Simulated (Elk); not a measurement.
## TaN: single-point calculation (part 2 of 3)

Continued. System: TaN (Fm-3m, 2 atoms in the cell). Method: DFT, TB-mBJ exchange potential with LDA correlation, all-electron APW+lo, Dirac cores, scalar-relativistic bands, no spin polarisation (Elk 11.2.3 (patched build)); R·Gmax 8, 11×11×11 k-mesh. The structure derives from an entry of the Crystallography Open Database. The run did not end well. It belongs to a series of runs on one base structure; here: TB-mBJ exchange potential. The run did not end well; see the last part.

Geometry of the input (Å; fractional positions):
```
0.0000  2.1790  2.1790
2.1790  0.0000  2.1790
2.1790  2.1790  0.0000
Ta 0.5000  0.5000  0.5000
N  0.0000  0.0000  0.0000
```

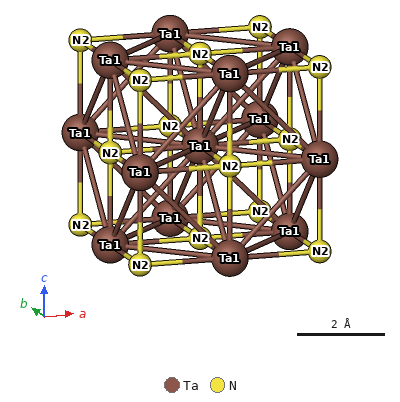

Fig. 1: The structure (ball-and-stick view of the cell 4 times as large as that of the calculation, set on its symmetry axes, seen slightly off an axis; atoms are numbered from 1 in the order of the input).

## Standard output, continued
```
Warning(occupy): could not find Fermi energy

Warning(rhonorm): total charge density incorrect for s.c. loop 46
 Calculated :    78.33160289
 Required   :    80.00000000

Warning(linengy): could not find 4 linearisation energies in s.c. loop 47

Warning(occupy): minimum eigenvalue less than minimum linearisation energy :   -601.7932554      -4.669000000
 for s.c. loop 47

Warning(occupy): could not find Fermi energy

Warning(rhonorm): total charge density incorrect for s.c. loop 47
 Calculated :    72.84363044
 Required   :    80.00000000

Warning(linengy): could not find 4 linearisation energies in s.c. loop 48

Warning(occupy): could not find Fermi energy

Warning(rhonorm): total charge density incorrect for s.c. loop 48
 Calculated :    73.46831225
 Required   :    80.00000000

Warning(linengy): could not find 4 linearisation energies in s.c. loop 49

Warning(occupy): minimum eigenvalue less than minimum linearisation energy :   -28837.39428      -4.669000000
 for s.c. loop 49

Warning(occupy): could not find Fermi energy

Warning(rhonorm): total charge density incorrect for s.c. loop 49
 Calculated :    79.84134159
 Required   :    80.00000000

Warning(linengy): could not find 4 linearisation energies in s.c. loop 50

Warning(occupy): minimum eigenvalue less than minimum linearisation energy :   -18175.08121      -4.669000000
 for s.c. loop 50

Warning(occupy): could not find Fermi energy

Warning(rhonorm): total charge density incorrect for s.c. loop 50
 Calculated :    80.26112945
 Required   :    80.00000000

Warning(linengy): could not find 4 linearisation energies in s.c. loop 51

Warning(occupy): minimum eigenvalue less than minimum linearisation energy :   -9280.365416      -4.669000000
 for s.c. loop 51

Warning(occupy): could not find Fermi energy

Warning(rhonorm): total charge density incorrect for s.c. loop 51
 Calculated :    79.82637851
 Required   :    80.00000000

Warning(linengy): could not find 4 linearisation energies in s.c. loop 52

Warning(occupy): minimum eigenvalue less than minimum linearisation energy :   -7237.421479      -4.669000000
 for s.c. loop 52

Warning(occupy): could not find Fermi energy

Warning(rhonorm): total charge density incorrect for s.c. loop 52
 Calculated :    79.37692133
 Required   :    80.00000000

Warning(linengy): could not find 4 linearisation energies in s.c. loop 53

Warning(occupy): minimum eigenvalue less than minimum linearisation energy :   -736.8878198      -4.669000000
 for s.c. loop 53

Warning(rhonorm): total charge density incorrect for s.c. loop 53
 Calculated :    79.87684998
 Required   :    80.00000000

Warning(linengy): could not find 2 linearisation energies in s.c. loop 54

Warning(occupy): minimum eigenvalue less than minimum linearisation energy :   -10.39227693      -4.669000000
 for s.c. loop 54

Warning(linengy): could not find 4 linearisation energies in s.c. loop 55

Warning(occupy): could not find Fermi energy

Warning(rhonorm): total charge density incorrect for s.c. loop 55
 Calculated :    67.48732863
 Required   :    80.00000000

Warning(linengy): could not find 4 linearisation energies in s.c. loop 56

Warning(occupy): minimum eigenvalue less than minimum linearisation energy :   -303.3683490      -4.669000000
 for s.c. loop 56

Warning(occupy): could not find Fermi energy

Warning(rhonorm): total charge density incorrect for s.c. loop 56
 Calculated :    75.20450526
 Required   :    80.00000000

Warning(linengy): could not find 4 linearisation energies in s.c. loop 57

Warning(occupy): minimum eigenvalue less than minimum linearisation energy :   -7920.521418      -4.669000000
 for s.c. loop 57

Warning(occupy): could not find Fermi energy

Warning(occupy): not enough empty states for s.c. loop 57

Warning(rhonorm): total charge density incorrect for s.c. loop 57
 Calculated :    75.44330580
 Required   :    80.00000000

Warning(linengy): could not find 4 linearisation energies in s.c. loop 58

Warning(occupy): minimum eigenvalue less than minimum linearisation energy :   -4190.842309      -4.669000000
 for s.c. loop 58

Warning(occupy): could not find Fermi energy

Warning(rhonorm): total charge density incorrect for s.c. loop 58
 Calculated :    73.99214206
 Required   :    80.00000000

Warning(linengy): could not find 4 linearisation energies in s.c. loop 59

Warning(occupy): minimum eigenvalue less than minimum linearisation energy :   -3390.819965      -4.669000000
 for s.c. loop 59

Warning(occupy): could not find Fermi energy

Warning(rhonorm): total charge density incorrect for s.c. loop 59
 Calculated :    74.87192819
 Required   :    80.00000000

Warning(linengy): could not find 4 linearisation energies in s.c. loop 60

Warning(occupy): minimum eigenvalue less than minimum linearisation energy :   -11566.95639      -4.669000000
 for s.c. loop 60

Warning(occupy): could not find Fermi energy

Warning(occupy): not enough empty states for s.c. loop 60

Warning(rhonorm): total charge density incorrect for s.c. loop 60
 Calculated :    73.12294198
 Required   :    80.00000000

Warning(linengy): could not find 4 linearisation energies in s.c. loop 61

Warning(occupy): minimum eigenvalue less than minimum linearisation energy :   -7361.734052      -4.669000000
 for s.c. loop 61

Warning(occupy): could not find Fermi energy

Warning(occupy): not enough empty states for s.c. loop 61

Warning(rhonorm): total charge density incorrect for s.c. loop 61
 Calculated :    75.72392708
 Required   :    80.00000000

Warning(linengy): could not find 4 linearisation energies in s.c. loop 62

Warning(occupy): minimum eigenvalue less than minimum linearisation energy :   -10591.59608      -4.669000000
 for s.c. loop 62

Warning(occupy): could not find Fermi energy

Warning(occupy): not enough empty states for s.c. loop 62

Warning(rhonorm): total charge density incorrect for s.c. loop 62
 Calculated :    73.48350634
 Required   :    80.00000000

Warning(linengy): could not find 4 linearisation energies in s.c. loop 63

Warning(occupy): minimum eigenvalue less than minimum linearisation energy :   -15305.57867      -4.669000000
 for s.c. loop 63

Warning(occupy): could not find Fermi energy

Warning(occupy): not enough empty states for s.c. loop 63

Warning(rhonorm): total charge density incorrect for s.c. loop 63
 Calculated :    72.79004416
 Required   :    80.00000000

Warning(linengy): could not find 4 linearisation energies in s.c. loop 64

Warning(occupy): minimum eigenvalue less than minimum linearisation energy :   -19027.33025      -4.669000000
 for s.c. loop 64

Warning(occupy): could not find Fermi energy

Warning(occupy): not enough empty states for s.c. loop 64

Warning(rhonorm): total charge density incorrect for s.c. loop 64
 Calculated :    72.17625361
 Required   :    80.00000000

Warning(linengy): could not find 4 linearisation energies in s.c. loop 65

Warning(occupy): minimum eigenvalue less than minimum linearisation energy :   -14538.49435      -4.669000000
 for s.c. loop 65

Warning(occupy): could not find Fermi energy

Warning(occupy): not enough empty states for s.c. loop 65

Warning(rhonorm): total charge density incorrect for s.c. loop 65
 Calculated :    72.35693354
 Required   :    80.00000000

Warning(linengy): could not find 4 linearisation energies in s.c. loop 66

Warning(occupy): minimum eigenvalue less than minimum linearisation energy :   -8255.654551      -4.669000000
 for s.c. loop 66

Warning(occupy): could not find Fermi energy

Warning(occupy): not enough empty states for s.c. loop 66

Warning(rhonorm): total charge density incorrect for s.c. loop 66
 Calculated :    74.83567327
 Required   :    80.00000000

Warning(linengy): could not find 4 linearisation energies in s.c. loop 67

Warning(occupy): minimum eigenvalue less than minimum linearisation energy :   -1903.971701      -4.669000000
 for s.c. loop 67

Warning(occupy): could not find Fermi energy

Warning(rhonorm): total charge density incorrect for s.c. loop 67
 Calculated :    76.01326273
 Required   :    80.00000000

Warning(linengy): could not find 4 linearisation energies in s.c. loop 68

Warning(occupy): could not find Fermi energy

Warning(linengy): could not find 4 linearisation energies in s.c. loop 69

Warning(occupy): minimum eigenvalue less than minimum linearisation energy :   -3706.918201      -4.669000000
 for s.c. loop 69

Warning(linengy): could not find 4 linearisation energies in s.c. loop 70

Warning(occupy): minimum eigenvalue less than minimum linearisation energy :   -5590.746251      -4.669000000
 for s.c. loop 70

Warning(linengy): could not find 4 linearisation energies in s.c. loop 71

Warning(occupy): minimum eigenvalue less than minimum linearisation energy :   -52090.38776      -4.669000000
 for s.c. loop 71

Warning(occupy): could not find Fermi energy

Warning(rhonorm): total charge density incorrect for s.c. loop 71
 Calculated :    71.89541134
 Required   :    80.00000000

Warning(linengy): could not find 4 linearisation energies in s.c. loop 72

Warning(occupy): minimum eigenvalue less than minimum linearisation energy :   -43299.96840      -4.669000000
 for s.c. loop 72

Warning(occupy): could not find Fermi energy

Warning(rhonorm): total charge density incorrect for s.c. loop 72
 Calculated :    79.89912208
 Required   :    80.00000000

Warning(linengy): could not find 4 linearisation energies in s.c. loop 73

Warning(occupy): minimum eigenvalue less than minimum linearisation energy :   -15145.01177      -4.669000000
 for s.c. loop 73

Warning(occupy): could not find Fermi energy

Warning(rhonorm): total charge density incorrect for s.c. loop 73
 Calculated :    75.95045782
 Required   :    80.00000000

Warning(linengy): could not find 4 linearisation energies in s.c. loop 74

Warning(occupy): minimum eigenvalue less than minimum linearisation energy :   -4511.510633      -4.669000000
 for s.c. loop 74

Warning(occupy): could not find Fermi energy

Warning(rhonorm): total charge density incorrect for s.c. loop 74
 Calculated :    75.90422913
 Required   :    80.00000000

Warning(linengy): could not find 4 linearisation energies in s.c. loop 75

Warning(occupy): minimum eigenvalue less than minimum linearisation energy :   -119.3243748      -4.669000000
 for s.c. loop 75

Warning(occupy): could not find Fermi energy

Warning(rhonorm): total charge density incorrect for s.c. loop 75
 Calculated :    75.65254244
 Required   :    80.00000000

Warning(linengy): could not find 4 linearisation energies in s.c. loop 76

Warning(occupy): could not find Fermi energy

Warning(linengy): could not find 3 linearisation energies in s.c. loop 77

Warning(linengy): could not find 3 linearisation energies in s.c. loop 78

Warning(linengy): could not find 3 linearisation energies in s.c. loop 79

Warning(occupy): minimum eigenvalue less than minimum linearisation energy :   -54.23860840      -4.669000000
 for s.c. loop 79

Warning(gndstate): failed to reach self-consistency after 80 loops

Warning(linengy): could not find 3 linearisation energies in s.c. loop 80

Warning(occupy): minimum eigenvalue less than minimum linearisation energy :   -943.4809443      -4.669000000
 for s.c. loop 80

Warning(gndstate): the lowest level lies among the core levels :   -943.4809443      -11.61660432
 is it the species file's wish, or a core state in the basis a second time?

Warning(wrtlin): the occupied levels lie far from the species files' linearisation
 energy, as in boxes, molecules and slabs, so that totals stand high :   0.9310744499
 autolinengy with lorbcnd and nxlo 2 mends most of it

┌───────────────────┐
│ Current task : 21 │
└───────────────────┘

Warning(linengy): could not find 3 linearisation energies in s.c. loop 1

Info(bandstr):
 Band structure plot written to BAND_Sss_Aaaaa.OUT
 for all species and atoms

 Columns in the file are :
  distance, eigenvalue, total atomic character, l character (l = 0...3)

 Fermi energy is at zero in plot

 Vertex location lines written to BANDLINES.OUT

┌───────────────────┐
│ Current task : 10 │
└───────────────────┘

Warning(linengy): could not find 3 linearisation energies in s.c. loop 1

Info(writedos):
 Total density of states written to TDOS.OUT

 Partial density of states written to PDOS_Sss_Aaaaa.OUT
 for all species and atoms

 Spin-quantisation axis :    0.000000000       0.000000000       1.000000000

 Eigenvalues of a random matrix symmetrised with the site
 symmetries in the Yₗₘ basis written to ELMIREP.OUT for all
 species and atoms. Degenerate eigenvalues correspond to
 irreducible representations of each site symmetry group

 Interstitial density of states written to IDOS.OUT

 Fermi energy is at zero in plots

 DOS units are states/Hartree/unit cell

┌──────────────────┐
│ Elk code stopped │
└──────────────────┘
```

## INFO.OUT (set-up, first and last loops)
```
┌─────────────────────────┐
│ Elk code version 11.2.3 │
└─────────────────────────┘

All units are atomic (Hartree, Bohr, etc.)

┌─────────────────────────────────────────────────┐
│ Ground-state run starting from atomic densities │
└─────────────────────────────────────────────────┘

Lattice vectors :
   0.000000000       4.117713226       4.117713226
   4.117713226       0.000000000       4.117713226
   4.117713226       4.117713226       0.000000000

Reciprocal lattice vectors :
 -0.7629459560      0.7629459560      0.7629459560
  0.7629459560     -0.7629459560      0.7629459560
  0.7629459560      0.7629459560     -0.7629459560

Unit cell volume      :    139.6362855
Brillouin zone volume :    1.776402262

Muffin-tin inner radius fraction :   0.1000000000E-01

Nuclei treated as point charges

Species : 1 (Ta)
 parameters loaded from : Ta.in
 name : tantalum
 nuclear charge    :   -73.00000000
 electronic charge :    73.00000000
 atomic mass :    329847.8435
 muffin-tin radius :    2.300000000
 number of radial points in muffin-tin :   1397
 inner part over the whole radius :   0.9858148422E-02
 number on inner part of muffin-tin    :   1013
 approximate nuclear radius :   0.1005189763E-03
 number of mesh points to nuclear radius :    563
 atomic positions (lattice), magnetic fields (Cartesian) :
  1 :   0.00000000  0.00000000  0.00000000    0.00000000  0.00000000  0.00000000

Species : 2 (N)
 parameters loaded from : N.in
 name : nitrogen
 nuclear charge    :   -7.000000000
 electronic charge :    7.000000000
 atomic mass :    25532.65216
 muffin-tin radius :    1.480000000
 number of radial points in muffin-tin :    597
 inner part over the whole radius :   0.9217977027E-02
 number on inner part of muffin-tin    :    413
 approximate nuclear radius :   0.4939692610E-04
 number of mesh points to nuclear radius :    192
 atomic positions (lattice), magnetic fields (Cartesian) :
  1 :   0.50000000  0.50000000  0.50000000    0.00000000  0.00000000  0.00000000

Total number of atoms per unit cell :    2
Total muffin-tin volume :    64.54419700
 ratio of muffin-tin to unit cell volume :   0.4622308361

Spin treatment :
 spin-unpolarised

Number of Bravais lattice symmetries :   48
Number of crystal symmetries         :   48
Crystal has inversion symmetry
Real symmetric eigensolver will be used

k-point grid :     11    11    11
k-point offset :    0.000000000       0.000000000       0.000000000
k-point set is reduced with full crystal symmetry group
Total number of k-points :       56

Muffin-tin radius times maximum |G+k| :    8.000000000
 using average radius
Maximum |G+k| for APW functions       :    4.232804233
Maximum (1/2)|G+k|²                   :    8.958315837
Maximum |G| for potential and density :    16.00000000
Constant for pseudocharge density :    9
 order of it for each species :   16  16
 order of it for pair densities of each species (exact exchange by exxq0 0: 17) :   16   7
Radial integration step length :    4

G-vector grid sizes :     30    30    30
Number of G-vectors :     9577

Maximum angular momentum used for
 APW functions            :   10
 outer part of muffin-tin :    7
 inner part of muffin-tin :    3

Total nuclear charge    :   -80.00000000
Total core charge       :    48.00000000
Total valence charge    :    32.00000000
Total excess charge     :    0.000000000
Total electronic charge :    80.00000000

Effective Wigner radius, rₛ :   0.7469185242

Number of empty states         :     16
Total number of valence states :     33
Total number of core states    :     48

Third-order local-orbitals added for an l without core states : T
Total number of local-orbitals :     42

Using Libxc version 7.0.0
Exchange-correlation functional :    100   208    12
 mgga_x_tb09; lda_c_pw
 gradient requirement :    6
 meta-GGA
 potential-only functional

Smearing type :    3
 Fermi-Dirac
Smearing width :   0.5000000000E-03
Effective electronic temperature (K) :    157.8875124

Mixing type :    1
 Adaptive linear mixing

Kohn-Sham potential initialised from atomic data
```

Timing: a run of the Elk calculation behind this (2 atoms in its input) lasted 3.7 min of wall time on one thread of Arm Neoverse V2. The command was `OMP_NUM_THREADS=1 elk`. The host was shared with other jobs, which can slow a run.
